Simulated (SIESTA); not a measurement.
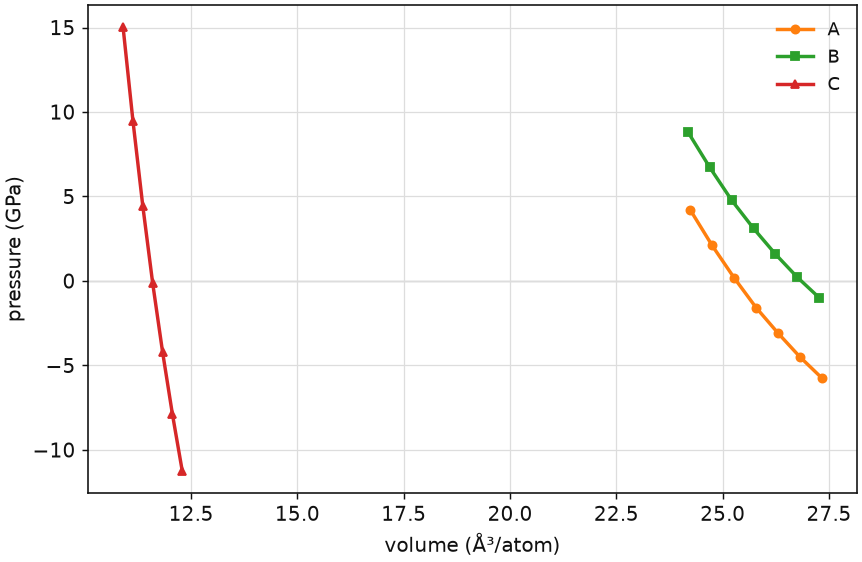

The figure shows the pressure against volume, with one curve for each compound, for SnSe₂, Ti₂O and ZrSe₂ (all in space group P-3m1 (No. 164)). The labels are replaced by letters.

Computed with SIESTA 5.4.2: DFT in numerical atomic orbitals with pseudopotentials, no spin polarisation; energies at scaled volumes of the given cell, shape and fractions fixed, counted from the fit's minimum, third-order Birch-Murnaghan fit. Level: LDA.

occupations Fermi–Dirac; smearing width 0.05 eV; potentials PseudoDojo 0.4 standard, converted to PSML, two zetas on semicore shells.

Which letter stands for which compound?

Answer. A: ZrSe2; B: SnSe2; C: Ti2O.

Limits of the calculation: mulliken charges mean little with such far-reaching orbitals; the atomic fractions, and in a volume scan the shape, are frozen while scaling, which makes layered, chain and framework solids too stiff.

Run times: 9 of the runs behind this (SIESTA; inputs of 3 atoms) needed 79 s to 9.9 min of wall time each (median 87 s), on one thread of Arm Neoverse V1 or Intel Xeon 6975P-C (Granite Rapids). The hosts were shared with other jobs, which can slow a run.
